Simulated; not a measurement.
**MgO$_{2}$: 5 runs along one coordinate**

System: MgO$_{2}$ (P1, 3 atoms in the cell).
Method: DFT r2SCAN, scalar-relativistic, plane waves, PAW, no spin polarisation.

The 5 runs differ only in the geometry, by a shift of atoms along one path in a fixed cell. The shift s is measured from run 3: Mg1 moves along the Cartesian direction (0.00, 0.00, 1.00). The structure derives from a Materials Project entry.

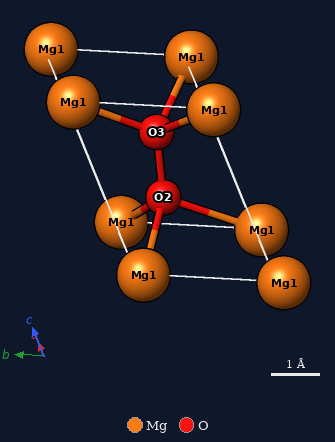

Figure 1. The structure of run 3 (ball-and-stick view of the cell of the calculation, set on other vectors, seen at an oblique angle; atoms are numbered from 1 in the order of the input).

## Input of run 3
```yaml
crystal:
  lattice:
    - [1.604761016, 0.9265092046, 3.4939788749]
    - [-1.604761016, 0.9265092046, 3.4939788749]
    - [0.0, -1.8530184092, 3.4939788749]
  atoms:
    - { symbol: Mg, position: [-0.0695028768, 0.0186232397, 0.0508796371] }
    - { symbol: O, position: [0.428786, 0.428786, 0.428786] }
    - { symbol: O, position: [0.571214, 0.571214, 0.571214] }
basis:
  ecutwfc: 500
kpoints:
  mp_grid: { grid: [12, 12, 12] }
hamiltonian:
  xc: r2scan
scf:
  occupations: { method: gaussian, width: 0.05 }
output:
  forces: true
  stress: true
  eigenvalues: true
```

Command:
```bash
dft run input.yaml --threads 1 --pin off --max-ram 2560MiB --backend cpu --events-out ev --progress --plain --runs-dir out
```

Lattice vectors (Å) and fractional positions of run 3:
```
   1.604761    0.926509    3.493979
  -1.604761    0.926509    3.493979
   0.000000   -1.853018    3.493979
Mg -0.069503  0.018623  0.050880
O   0.428786  0.428786  0.428786
O   0.571214  0.571214  0.571214
```

Run 2 differs from it as follows:
```diff
-    - { symbol: Mg, position: [-0.0695028768, 0.0186232397, 0.0508796371] }
+    - { symbol: Mg, position: [-0.0790430986, 0.0090830179, 0.0413394153] }
```

## Results, with one run withheld

```tsv
run	shift s of Mg1 (Å)	free energy per atom, from the lowest run given (meV)	pressure (GPa)	gap on the mesh (eV)	force along the path (eV/Å)
1	−0.2000	44.33	−1.03	2.91	1.372
2	−0.1000	?	?	?	?
3	0.0000	0.00	−2.70	2.95	−0.090
4	0.1000	15.93	−2.12	2.94	−0.860
5	0.2000	56.52	−0.63	2.90	−1.559
```

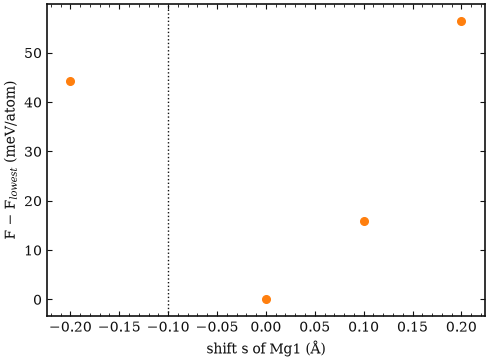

Figure 2. Free energy per atom of the runs given; the dotted line marks run 2.

Fit the runs given and predict run 2.

A quadratic polynomial in the coordinate, fitted to the 4 runs given, misses them by at most 0.16 meV per atom. With x = s − 0.0250, it reads F = 1.6738 + 93.582 x + 1258.1 x² (meV per atom). At run 2 it gives 9.63 meV per atom, and the run itself gives 9.89. The slope of the fit gives a force −dF/ds of 0.663 eV/Å along the path (summed over the atoms that move), and the printed forces give 0.677 eV/Å. The fit has its minimum at s = −0.0122 Å. The gap on the mesh lies between 2.90 eV (run 5) and 2.95 eV (run 3); run 2 has 2.94 eV. These are gaps of this functional on this mesh, which can miss the band edges; they aren't the measured gap.

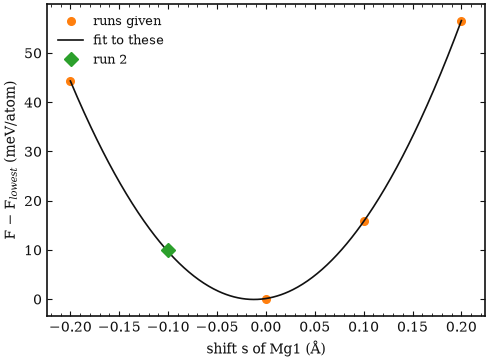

Figure 3. The fit and the withheld run.

## Output, shortened to warnings, some set-up lines, iterations and results (run 2)
```
Basis set: ecut = 500 eV, 775 PW (Γ), exchange–correlation on 120×120×120 points (64 copies of the dense FFT grid, shifted against one another)
Symmetry: 1 space group operations
k-points: 868 of 1728 (time reversal used)
Initial density: superposition of atomic densities (neutral atoms: chi_scale 0, normalization atom), corrected by the library's trained network
[...]
SCF iter   1: F=—  HF=-3063.444186 eV  |F-HF|=—  |Δ(HF+E_count)|=         —  Δρ=1.09e-2  dr2=1.23e-2  dr2_τ=1.35e-1  ethr=1.77e-3  ⟨swp⟩=5.5  Hψ=71538  notcnv=0
SCF iter   2: F=—  HF=-3063.517564 eV  |F-HF|=—  |Δ(HF+E_count)|=   7.34e-2  Δρ=5.21e-3  dr2=2.87e-3  dr2_τ=2.71e-4  ethr=5.60e-5  ⟨swp⟩=2.0  Hψ=33007  notcnv=0
SCF iter   3: F=—  HF=-3063.518272 eV  |F-HF|=—  |Δ(HF+E_count)|=   7.09e-4  Δρ=2.46e-3  dr2=1.40e-3  dr2_τ=1.84e-4  ethr=1.30e-5  ⟨swp⟩=2.0  Hψ=21427  notcnv=0
SCF iter   4: F=—  HF=-3063.517965 eV  |F-HF|=—  |Δ(HF+E_count)|=   3.08e-4  Δρ=7.11e-4  dr2=9.07e-5  dr2_τ=1.64e-5  ethr=6.35e-6  ⟨swp⟩=2.0  Hψ=17450  notcnv=0
SCF iter   5: F=—  HF=-3063.517956 eV  |F-HF|=—  |Δ(HF+E_count)|=   8.85e-6  Δρ=1.52e-4  dr2=4.07e-6  dr2_τ=9.48e-7  ethr=4.12e-7  ⟨swp⟩=2.1  Hψ=17071  notcnv=0
SCF iter   6: F=—  HF=-3063.517956 eV  |F-HF|=—  |Δ(HF+E_count)|=   3.18e-7  Δρ=4.77e-5  dr2=2.22e-7  dr2_τ=4.54e-8  ethr=1.85e-8  ⟨swp⟩=2.0  Hψ=18407  notcnv=0
SCF iter   7: F=-3063.517956 eV  HF=-3063.517956 eV  |F-HF|=8.17e-10  |Δ(HF+E_count)|=   3.15e-7  Δρ=6.96e-6  dr2=5.46e-9  dr2_τ=1.09e-9  ethr=4.55e-10  ⟨swp⟩=5.2  Hψ=56145  …
SCF 1 converged in 7 iterations: F = -3063.517956 eV  dr2 = 5.46e-9
SCF converged after 7 iterations
Free energy (F): -3063.517956 eV
Harris-Foulkes:  -3063.517956 eV  (|F-HF|=8.17e-10)
Internal energy: -3063.517956 eV  (E = F + TS)
E sigma→0 (E₀):  -3063.517956 eV
Fermi energy:    7.414503 eV
--- Per-component energies (eV) ---
  E_band       = -379.870867
  E_kinetic    = 427.923437
  E_local      = -2159.472205  (includes V_loc(G=0)·N_el)
  E_nonlocal   = 190.998451
  E_hartree    = 755.586474
  E_xc         = -174.002232
  E_vxc        = -251.502247  (∫ρ·V_xc dr)
  E_paw        = -615.266646  (= ΣΔE_a)
  E_vpaw       = -115.598650  (= ΣTr[D̂ρ^β])
  E_aug_tail   = 0.002084  (compensation charges beyond the density's cutoff)
  E_vtau       = 16.606328  (kinetic-family band-sum trace: ∫τ·v_τ [+ j·A + Jᵃ·Aᵃ] dr)
  E_ewald      = -1489.197230
  E_core_change = -0.090090  (= ΣΔE_core)
  E_smearing   = -0.000000  (= −TS)
  E_closure    = -0.000000  (closes the sum)
  Σ components = -3063.517956   (vs F -3063.517956, Δ=0.00e0)
--- Forces (eV/Å), atoms counted from 1 ---
  atom   1  Mg     0.99602464     1.18522683     0.67720959
  atom   2  O     -0.60286386    -0.40067346     0.14865722
  atom   3  O     -0.39316428    -0.78454986    -0.82582985
  max |Σ_I F_I| component: 3.70e-5 eV/Å
--- Stress (GPa, compression-positive) ---
       -3.254154      -0.737385      -1.328481
       -0.737374       0.631874       1.485338
       -1.328460       1.485326      -4.328925
  P = ⅓ Tr σ = -2.3171 GPa (-23.171 kbar)
```

Run times: 5 timed runs behind this (r2SCAN single point; inputs of 3 atoms) needed 2.2 to 2.4 min of wall time each (median 2.3 min), on one thread of Intel Xeon at 2.5 GHz (Skylake/Cascade Lake). The hosts were shared, and the program was a development build.
